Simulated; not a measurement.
**What a change does: single-point calculation on HfN**

System: HfN (2 atoms in the cell).
Method of the first run: DFT PBE, scalar-relativistic, plane waves, PAW, no spin polarisation.

The structure was made by swapping elements on the sites of another compound; it need not be a known phase. Text and figures count atoms from 1; the logs count them from 0 in places.

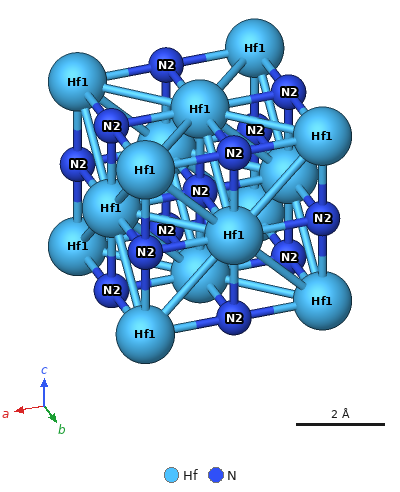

The structure as given in the input (ball-and-stick view of the cell 4 times as large as that of the calculation, set on its symmetry axes, seen at an oblique angle; atoms are numbered from 1 in the order of the input). Near neighbours in the crystal (not all of them lie inside the picture): Hf has 12 Hf at 3.05 Å and 6 N at 2.16 Å; N has 6 Hf at 2.16 Å.

The input, the first run:
```yaml
crystal:
  lattice:
    - [0.0, 2.1558541861, 2.1558541861]
    - [2.1558541861, 0.0, 2.1558541861]
    - [2.1558541861, 2.1558541861, 0.0]
  atoms:
    - { symbol: Hf, position: [0.0, 0.0, 0.0] }
    - { symbol: "N", position: [0.5, 0.5, 0.5] }
basis:
  ecutwfc: 420
kpoints:
  mp_grid: { grid: [8, 8, 8] }
hamiltonian:
  xc: pbe
scf:
  occupations: { method: gaussian, width: 0.1 }
output:
  forces: true
  stress: true
  eigenvalues: true
```

Command:
```bash
dft run input.yaml --threads 1 --pin off --max-ram 1331MiB --backend cpu --events-out ev --progress --plain --runs-dir out
```

Hardware: 1 thread of an x86-64 CPU, shared host.

Output, shortened to warnings, some set-up lines, iterations and results (the first run):
```
Basis set: ecut = 420 eV, 387 PW (Γ), exchange–correlation on 48×48×48 points (8 copies of the dense FFT grid, shifted against one another)
Symmetry: 48 space group operations
k-points: 29 of 512
Initial density: superposition of atomic densities (neutral atoms: chi_scale 0, normalization atom), corrected by the library's trained network
[...]
SCF iter   1: F=—  HF=-16108.109685 eV  |F-HF|=—  |Δ(HF+E_count)|=         —  Δρ=2.67e-3  dr2=6.82e-4  ethr=1.77e-3  ⟨swp⟩=5.2  Hψ=2567  notcnv=0
SCF iter   2: F=—  HF=-16108.110323 eV  |F-HF|=—  |Δ(HF+E_count)|=   6.38e-4  Δρ=1.59e-3  dr2=2.05e-4  ethr=2.20e-6  ⟨swp⟩=2.2  Hψ=1187  notcnv=0
SCF iter   3: F=—  HF=-16108.110295 eV  |F-HF|=—  |Δ(HF+E_count)|=   2.82e-5  Δρ=3.89e-4  dr2=2.39e-5  ethr=6.62e-7  ⟨swp⟩=2.7  Hψ=1039  notcnv=0
SCF iter   4: F=—  HF=-16108.110289 eV  |F-HF|=—  |Δ(HF+E_count)|=   5.65e-6  Δρ=1.35e-4  dr2=1.95e-6  ethr=7.71e-8  ⟨swp⟩=2.0  Hψ=990  notcnv=0
SCF iter   5: F=—  HF=-16108.110287 eV  |F-HF|=—  |Δ(HF+E_count)|=   1.85e-6  Δρ=9.90e-5  dr2=1.32e-6  ethr=6.30e-9  ⟨swp⟩=2.1  Hψ=1021  notcnv=0
SCF iter   6: F=-16108.110288 eV  HF=-16108.110288 eV  |F-HF|=1.44e-8  |Δ(HF+E_count)|=   3.72e-7  Δρ=1.14e-5  dr2=2.53e-8  ethr=3.23e-10  ⟨swp⟩=5.0  Hψ=2740  notcnv=0
SCF 1 converged in 6 iterations: F = -16108.110288 eV  dr2 = 2.53e-8
SCF converged after 6 iterations
Free energy (F): -16108.110288 eV
Harris-Foulkes:  -16108.110288 eV  (|F-HF|=1.44e-8)
Internal energy: -16108.105907 eV  (E = F + TS)
E sigma→0 (E₀):  -16108.108097 eV
Entropy (-TS):   -0.004381 eV (-2.190 meV/atom)
Fermi energy:    27.521943 eV
--- Per-component energies (eV) ---
  E_band       = 300.075596
  E_kinetic    = 569.939365
  E_local      = -4314.906715  (includes V_loc(G=0)·N_el)
  E_nonlocal   = -1196.371708
  E_hartree    = 2096.831352
  E_xc         = -365.637647
  E_vxc        = -350.137662  (∫ρ·V_xc dr)
  E_paw        = -7058.030463  (= ΣΔE_a)
  E_vpaw       = 1397.878375  (= ΣTr[D̂ρ^β])
  E_aug_tail   = 0.000096  (compensation charges beyond the density's cutoff)
  E_ewald      = -5839.930188
  E_smearing   = -0.004381  (= −TS)
  E_closure    = -0.000000  (closes the sum)
  Σ components = -16108.110288   (vs F -16108.110288, Δ=0.00e0)
--- Forces (eV/Å), atoms counted from 1 ---
  atom   1  Hf    -0.00000000     0.00000000    -0.00000000
  atom   2  N      0.00000000    -0.00000000    -0.00000000
  max |Σ_I F_I| component: 5.55e-30 eV/Å
--- Stress (GPa, compression-positive) ---
       59.558364      -0.000000      -0.000000
       -0.000000      59.558364       0.000000
       -0.000000      -0.000000      59.558364
  P = ⅓ Tr σ = 59.5584 GPa (595.584 kbar)
```

The second run used a changed input.

The two runs side by side:

```tsv
quantity	the first run	the second run
outcome	converged	converged
free energy per atom (eV)	−8054.0551	−8054.0665
energy per atom, smearing taken to zero (eV)	−8054.0540	−8054.0657
gap on the mesh (eV)	0.00	0.00
pressure (GPa)	59.56	59.15
largest force (eV/Å)	0.000	0.000
SCF iterations	6	6
irreducible k-points	29	145
plane waves at Γ	387	387
wall time (shared host)	2.6 s	7 s
```

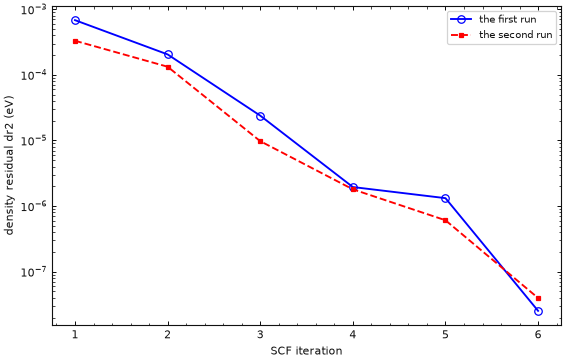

Convergence of the two runs: density residual dr2 against the SCF iteration. The first run takes 6 iterations in all, and the second run takes 6.

What was changed in the input?

The change (lines with − go, lines with + come):
```diff
-  mp_grid: { grid: [8, 8, 8] }
+  mp_grid: { grid: [16, 16, 16] }
```

The free energy of the second run is 11.3 meV per atom lower, which measures how much it depends on this numerical setting. The pressure goes from 59.56 to 59.15 GPa. The number of SCF iterations is the same. The irreducible k-points go from 29 to 145.

Output, shortened to warnings, some set-up lines, iterations and results (the second run):
```
Basis set: ecut = 420 eV, 387 PW (Γ), exchange–correlation on 48×48×48 points (8 copies of the dense FFT grid, shifted against one another)
Symmetry: 48 space group operations
k-points: 145 of 4096
Initial density: superposition of atomic densities (neutral atoms: chi_scale 0, normalization atom), corrected by the library's trained network
[...]
SCF iter   1: F=—  HF=-16108.132322 eV  |F-HF|=—  |Δ(HF+E_count)|=         —  Δρ=2.20e-3  dr2=3.31e-4  ethr=1.77e-3  ⟨swp⟩=5.3  Hψ=13143  notcnv=0
SCF iter   2: F=—  HF=-16108.132972 eV  |F-HF|=—  |Δ(HF+E_count)|=   6.50e-4  Δρ=1.36e-3  dr2=1.33e-4  ethr=1.07e-6  ⟨swp⟩=2.5  Hψ=6309  notcnv=0
SCF iter   3: F=—  HF=-16108.132967 eV  |F-HF|=—  |Δ(HF+E_count)|=   5.27e-6  Δρ=2.32e-4  dr2=9.76e-6  ethr=4.31e-7  ⟨swp⟩=2.0  Hψ=4988  notcnv=0
SCF iter   4: F=—  HF=-16108.132958 eV  |F-HF|=—  |Δ(HF+E_count)|=   8.46e-6  Δρ=1.26e-4  dr2=1.80e-6  ethr=3.15e-8  ⟨swp⟩=2.3  Hψ=5091  notcnv=0
SCF iter   5: F=—  HF=-16108.132959 eV  |F-HF|=—  |Δ(HF+E_count)|=   2.11e-7  Δρ=6.02e-5  dr2=6.08e-7  ethr=5.80e-9  ⟨swp⟩=2.0  Hψ=4621  notcnv=0
SCF iter   6: F=-16108.132959 eV  HF=-16108.132959 eV  |F-HF|=3.11e-8  |Δ(HF+E_count)|=   8.78e-8  Δρ=1.59e-5  dr2=3.97e-8  ethr=3.23e-10  ⟨swp⟩=4.4  Hψ=13626  notcnv=0
SCF 1 converged in 6 iterations: F = -16108.132959 eV  dr2 = 3.97e-8
SCF converged after 6 iterations
Free energy (F): -16108.132959 eV
Harris-Foulkes:  -16108.132959 eV  (|F-HF|=3.11e-8)
Internal energy: -16108.129944 eV  (E = F + TS)
E sigma→0 (E₀):  -16108.131451 eV
Entropy (-TS):   -0.003015 eV (-1.507 meV/atom)
Fermi energy:    27.523095 eV
--- Per-component energies (eV) ---
  E_band       = 300.196114
  E_kinetic    = 569.913767
  E_local      = -4315.050242  (includes V_loc(G=0)·N_el)
  E_nonlocal   = -1196.382198
  E_hartree    = 2096.976812
  E_xc         = -365.632375
  E_vxc        = -350.134668  (∫ρ·V_xc dr)
  E_paw        = -7058.025616  (= ΣΔE_a)
  E_vpaw       = 1397.887304  (= ΣTr[D̂ρ^β])
  E_aug_tail   = 0.000096  (compensation charges beyond the density's cutoff)
  E_ewald      = -5839.930188
  E_smearing   = -0.003015  (= −TS)
  E_closure    = -0.000000  (closes the sum)
  Σ components = -16108.132959   (vs F -16108.132959, Δ=0.00e0)
--- Forces (eV/Å), atoms counted from 1 ---
  atom   1  Hf     0.00000000     0.00000000    -0.00000000
  atom   2  N      0.00000000    -0.00000000    -0.00000000
  max |Σ_I F_I| component: 7.95e-30 eV/Å
--- Stress (GPa, compression-positive) ---
       59.148917       0.000000      -0.000000
        0.000000      59.148917       0.000000
       -0.000000       0.000000      59.148917
  P = ⅓ Tr σ = 59.1489 GPa (591.489 kbar)
```

For both runs: Spin–orbit coupling is left out, which matters for Hf. The cell holds an odd number of electrons but the run has no spin polarisation. For the first run: The cell is under a pressure of 60 GPa at this level, so it is not at its volume of zero pressure. For the second run: The cell is under a pressure of 59 GPa at this level, so it is not at its volume of zero pressure.
